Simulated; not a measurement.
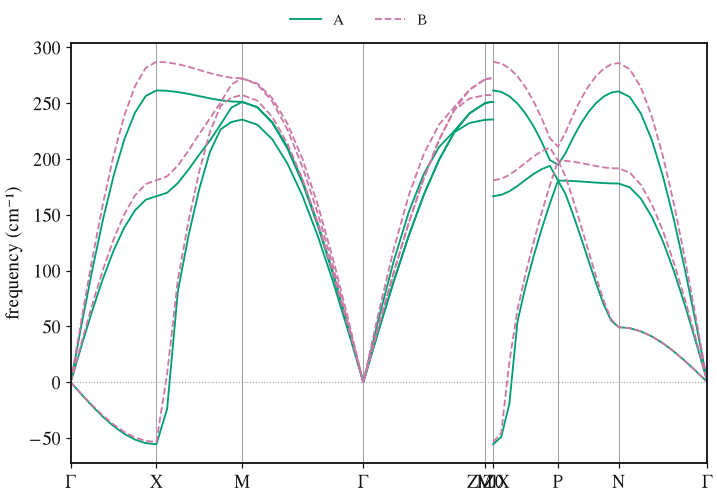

The figure compares two calculations of the phonon dispersion along Γ–X–M–Γ–Z|Z0–M|X–P–N–Γ. The first is for Cu, space group I4/mmm (No. 139).

Structure:
```cif
data_structure
_symmetry_space_group_name_H-M 'P 1'
_symmetry_Int_Tables_number 1
_cell_length_a 2.4407
_cell_length_b 2.4407
_cell_length_c 2.4407
_cell_angle_alpha 107.662
_cell_angle_beta 107.662
_cell_angle_gamma 113.153
_cell_volume 11.16
loop_
_atom_site_label
_atom_site_type_symbol
_atom_site_fract_x
_atom_site_fract_y
_atom_site_fract_z
_atom_site_occupancy
Cu1 Cu 0.00000 0.00000 0.00000 1
```

Method: harmonic phonon frequencies at points of high symmetry, interpolated from the force constants of a q mesh with the long-range term in polar insulators, imaginary frequencies are negative; plane waves with PAW datasets, Γ-centred k mesh. Level: LDA, no spin polarisation.

- wave cutoff: 420 eV
- k mesh: 24×24×24
- occupations: Fermi–Dirac
- smearing width: 0.15 eV
- volume relative to the relaxed cell: 1.02
- phonon method: linear response
- q mesh: 2×2×2

In the second, the cell is compressed by 3.9 % in volume, to 10.72 Å³/atom.

Which of A and B is the second calculation, and what did the change do?

Answer. B. The highest frequency on the path rises from 261.5 to 287.2 cm⁻¹ (+10 %), the lowest frequency at X goes from 55.6i to 53.6i cm⁻¹ and the lowest frequency on the path goes from 55.6i to 53.6i cm⁻¹. The shift of the highest frequency on the path amounts to a Grüneisen parameter of 2.34. Both cells are dynamically unstable.

For both, limits of the calculation: levels loosely converged; metal sensitive to the k mesh; vibrations at or below zero.

Time and hardware: of two timed runs behind this (LDA phonon), the shorter needed 4.1 min of wall time and the longer 4.6 min, on one thread of Intel Xeon Platinum 8488C (Sapphire Rapids). Launch command: `dft run input.yaml --threads 1 --pin off --max-ram 3072MiB --backend cpu --events-out ev --progress --plain --runs-dir out`. The hosts were shared with other jobs. The program was a development build.
